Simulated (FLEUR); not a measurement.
# Energy of Sn2Pt along an even scaling of the cell

System: Sn2Pt (Fm-3m, 3 atoms in the cell).
Method: Kohn-Sham DFT of a periodic cell, PBEsol, all-electron, no spin polarisation (FLEUR MaX-R8.1 (later development tree)).

The 7 runs differ only in the geometry, by an even scaling of the cell at fixed fractional positions. The structure derives from an entry of the Crystallography Open Database.

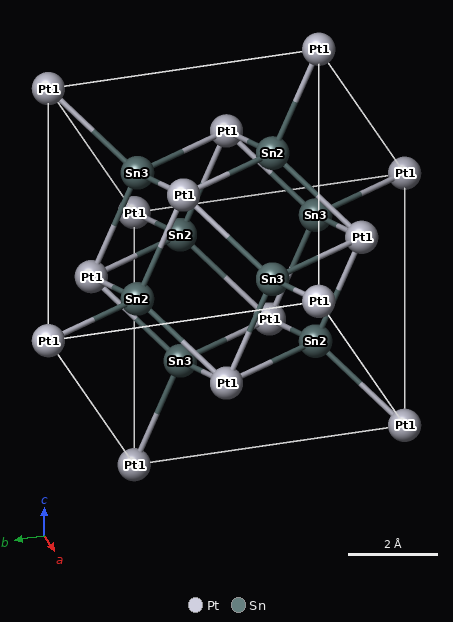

Figure 1. The structure of run 4 (ball-and-stick view of the cell 4 times as large as that of the calculation, set on its symmetry axes, seen at an oblique angle; atoms are numbered from 1 in the order of the input). An atom can appear more than once, as a periodic image.

### Input of run 4
```
<?xml version="1.0" encoding="UTF-8" standalone="no"?>
<fleurInput fleurInputVersion="0.39">
   <comment>
      Sn2Pt                                                                                               
   </comment>
   <calculationSetup>
      <cutoffs Kmax="4.62" Gmax="14.3" GmaxXC="14.3" numbands="0"/>
      <scfLoop itmax="60" minDistance="0.00001" maxIterBroyd="15" imix="Anderson" alpha="0.05" precondParam="0.0" spinf="2.0" sdNocoIR="T"/>
      <coreElectrons ctail="T" frcor="F" kcrel="0" coretail_lmax="0"/>
      <xcFunctional name="PBEs" relativisticCorrections="F"/>
      <magnetism jspins="1"/>
      <soc l_soc="F" theta="0.0" phi="0.0" spav="F"/>
      <expertModes spex="0" secvar="F"/>
      <geometryOptimization l_f="T" forcealpha="1.0" forcemix="BFGS" epsdisp="0.0005" epsforce="0.0002"/>
      <ldaU l_linMix="F" mixParam="0.05" spinf="1.0"/>
   </calculationSetup>
   <cell>
      <bzIntegration valenceElectrons="62.0" mode="hist" fermiSmearingEnergy="0.00183747">
         <kPointListSelection listName="default-1"/>
         <!-- k-points included here -->
         <xi:include xmlns:xi="http://www.w3.org/2001/XInclude" href="kpts.xml"> </xi:include>
      </bzIntegration>
      <!-- symmetry operations included here -->
      <xi:include xmlns:xi="http://www.w3.org/2001/XInclude" href="sym.xml"> </xi:include>
      <bulkLattice scale="1.0">
         <bravaisMatrix>
            <row-1>    0.0000000000000000     6.0707451752774997     6.0707451752774997</row-1>
            <row-2>    6.0707451752774997     0.0000000000000000     6.0707451752774997</row-2>
            <row-3>    6.0707451752774997     6.0707451752774997     0.0000000000000000</row-3>
         </bravaisMatrix>
      </bulkLattice>
   </cell>
   <atomSpecies>
      <species name="Platinum (Pt)" element="Pt" atomicNumber="78">
         <mtSphere radius="2.6" gridPoints="879" logIncrement="0.015"/>
         <atomicCutoffs lmax="10" lnonsphr="10"/>
         <electronConfig flipSpins="F">
            <coreConfig>(1s1/2) (2s1/2) (2p1/2) (2p3/2) (3s1/2) (3p1/2) (3p3/2) (4s1/2) (3d3/2) (3d5/2) (4p1/2) (4p3/2) (4d3/2) (4d5/2) (4f5/2) (4f7/2)</coreConfig>
            <valenceConfig>(5s1/2) (5p1/2) (5p3/2) (6s1/2) (5d3/2) (5d5/2)</valenceConfig>
            <stateOccupation state="(6s1/2)" spinUp="0.500000" spinDown="0.500000"/>
            <stateOccupation state="(5d3/2)" spinUp="1.800000" spinDown="1.800000"/>
            <stateOccupation state="(5d5/2)" spinUp="2.700000" spinDown="2.700000"/>
         </electronConfig>
         <energyParameters s="6" p="6" d="5" f="5"/>
         <lo type="SCLO" l="0" n="5" eDeriv="0"/>
         <lo type="SCLO" l="1" n="5" eDeriv="0"/>
         <lo type="SCLO" l="1" n="5" eDeriv="1"/>
         <lo type="SCLO" l="2" n="5" eDeriv="2"/>
         <lo type="SCLO" l="3" n="5" eDeriv="2"/>
      </species>
      <species name="Tin (Sn)" element="Sn" atomicNumber="50">
         <mtSphere radius="2.12" gridPoints="725" logIncrement="0.018"/>
         <atomicCutoffs lmax="9" lnonsphr="9"/>
         <electronConfig flipSpins="F">
            <coreConfig>(1s1/2) (2s1/2) (2p1/2) (2p3/2) (3s1/2) (3p1/2) (3p3/2) (3d3/2) (3d5/2)</coreConfig>
            <valenceConfig>(4s1/2) (4p1/2) (4p3/2) (5s1/2) (4d3/2) (4d5/2) (5p1/2) (5p3/2)</valenceConfig>
            <stateOccupation state="(5p1/2)" spinUp="0.333333" spinDown="0.333333"/>
            <stateOccupation state="(5p3/2)" spinUp="0.666667" spinDown="0.666667"/>
         </electronConfig>
         <energyParameters s="5" p="5" d="4" f="4"/>
         <lo type="SCLO" l="0" n="4" eDeriv="0"/>
         <lo type="SCLO" l="1" n="4" eDeriv="0"/>
         <lo type="SCLO" l="1" n="4" eDeriv="1"/>
         <lo type="SCLO" l="2" n="4" eDeriv="2"/>
         <lo type="SCLO" l="3" n="4" eDeriv="2"/>
      </species>
   </atomSpecies>
   <atomGroups>
      <atomGroup species="Platinum (Pt)">
         <relPos label="                   1">.0000000000 .0000000000 .0000000000</relPos>
         <force calculate="T" relaxXYZ="TTT"/>
      </atomGroup>
      <atomGroup species="Tin (Sn)">
         <relPos label="                   2">-1.000/4.000 -1.000/4.000 -1.000/4.000</relPos>
         <relPos label="                   3">1.000/4.000 1.000/4.000 1.000/4.000</relPos>
         <force calculate="T" relaxXYZ="TTT"/>
      </atomGroup>
   </atomGroups>
   <output dos="F" band="F" slice="F">
      <checks vchk="F" cdinf="F"/>
      <bandDOS minEnergy="-.5*Htr" maxEnergy="0.5*Htr" sigma="0.015" storeEVData="T"/>
      <vacuumDOS vacdos="F" integ="F" star="F" nstars="0" locx1="0.0" locy1="0.0" locx2="0.0" locy2="0.0" nstm="0" tworkf="0.0"/>
      <unfoldingBand unfoldBand="F" supercellX="1" supercellY="1" supercellZ="1"/>
      <plotting iplot="0" polar="F">
         <plot TwoD="T" vec1="  1.0  0.0  0.0" vec2="  0.0  1.0  0.0" vec3="  0.0  0.0  1.0" zero="  0.0  0.0  0.0" file="plot"/>
      </plotting>
      <chargeDensitySlicing numkpt="0" minEigenval="0.0" maxEigenval="0.0" nnne="0" pallst="F"/>
      <specialOutput eonly="F"/>
      <moessbauerParams electricFieldGradient="T" isomerShift="T" coreHyperfine="T" valenceHyperfine="T"/>
      <magneticCircularDichroism mcd="F" energyLo="-10.0" energyUp="0.0"/>
   </output>
  <!-- We include the file relax.xml here to enable relaxations (see documentation) -->
  <xi:include xmlns:xi="http://www.w3.org/2001/XInclude" href="relax.xml"> <xi:fallback/> </xi:include>
</fleurInput>
```

Command:
```bash
inpgen -f crystal.txt -profile fastHighL; fleur_MPI
```

Lattice vectors (Å) and fractional positions of run 4:
```
   0.000000    3.212500    3.212500
   3.212500    0.000000    3.212500
   3.212500    3.212500    0.000000
Pt  0.000000  0.000000  0.000000
Sn  0.750000  0.750000  0.750000
Sn  0.250000  0.250000  0.250000
```

Run 3 has the same physical settings and fractional positions; its lattice vectors (Å) are:
```
   0.000000    3.190939    3.190939
   3.190939    0.000000    3.190939
   3.190939    3.190939    0.000000
```

### Results, with one run withheld

```tsv
run	volume per atom (Å³)	free energy per atom, from the lowest run given (meV)
1	20.776	48.98
2	21.218	25.12
3	21.660	?
4	22.102	1.65
5	22.544	0.00
6	22.986	4.28
7	23.428	13.70
```

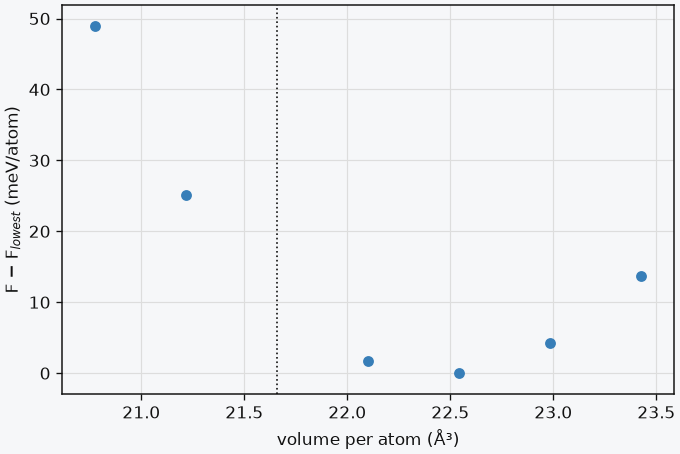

Figure 2. Free energy per atom of the runs given; the dotted line marks run 3.

What should run 3 give?

A cubic polynomial in V^(−2/3) (the Birch–Murnaghan form), fitted to the 6 runs given, misses them by at most 0.06 meV per atom. With x = V^(−2/3) − 0.12682 Å⁻², it reads F = 1.1893 + 2429.3 x + 1.111e+06 x² + 4.8509e+06 x³ (meV per atom). At run 3 it gives 9.68 meV per atom, and the run itself gives 9.78. The fit has its minimum at 22.434 Å³ per atom, where V d²F/dV² gives 110 GPa: the bulk modulus at this level, since symmetry fixes the shape and the positions.

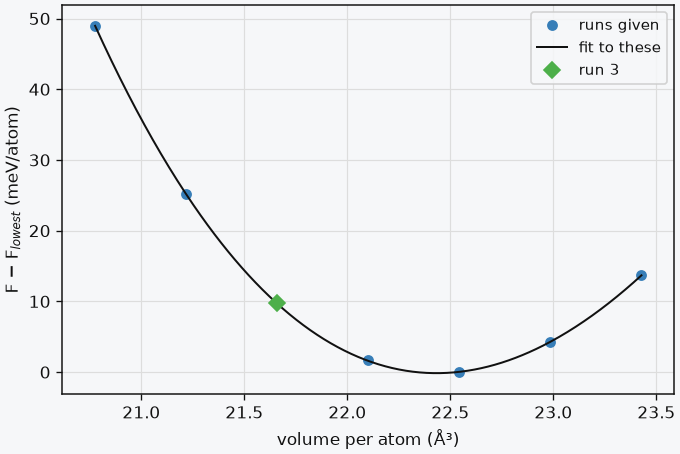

Figure 3. The fit and the withheld run.

### Output (run 3)
```
Welcome to FLEUR        (www.flapw.de)
      MaX-Release 8.1          (www.max-centre.eu)

 ========== k-point set info ==========
 Selected k-point list: default-1
 k-point list type: mesh
 7 x 7 x 7
 Number of k points: 20

 ------------Calculation Setup---------------------------
 Number of MPI-tasks      :            1
 Number of PE/node        :            1
 Number of OMP-threads    :            1
 Most efficient MPI parallelization for:
           1           2           4           5          10          20
 Additional eigenvalue parallelization possible
 Number of basis functions:          853
 Approximate size of matrices (H+S) per k-point:         0.011 GB
 --------------------------------------------------------

 Iteration:     1   Distance:      10.54608491 me/bohr^3

 Iteration:     2   Distance:       9.26450757 me/bohr^3

 Iteration:     3   Distance:       4.77951795 me/bohr^3

 Iteration:     4   Distance:       2.43882269 me/bohr^3

 Iteration:     5   Distance:       1.64831473 me/bohr^3

 Iteration:     6   Distance:       0.42155695 me/bohr^3

 Iteration:     7   Distance:       0.35415680 me/bohr^3

 Iteration:     8   Distance:       0.05398953 me/bohr^3

 Iteration:     9   Distance:       0.02876010 me/bohr^3

 Iteration:    10   Distance:       0.02227883 me/bohr^3

 Iteration:    11   Distance:       0.00212148 me/bohr^3

 Iteration:    12   Distance:       0.00297056 me/bohr^3

 Iteration:    13   Distance:       0.00049415 me/bohr^3

 Iteration:    14   Distance:       0.00019327 me/bohr^3

 Iteration:    15   Distance:       0.00008328 me/bohr^3

 Iteration:    16   Distance:       0.00006528 me/bohr^3

 Iteration:    17   Distance:       0.00002512 me/bohr^3

 Iteration:    18   Distance:       0.00001090 me/bohr^3

 Iteration:    19   Distance:       0.00000205 me/bohr^3

 ********************************************************************
 Run finished successfully
 Stop message:
   all done
 ********************************************************************
```

Notes: Spin–orbit coupling is left out, which matters for Pt.

Wall time of the runs with 3 atoms in the input: PBEsol equation of state (6 runs), 95 s to 2 min each; PBEsol single point, 2.5 min. They ran on one thread of Arm Neoverse V2. The times give a sense of scale, and aren't a controlled comparison. The hosts were shared with other jobs.
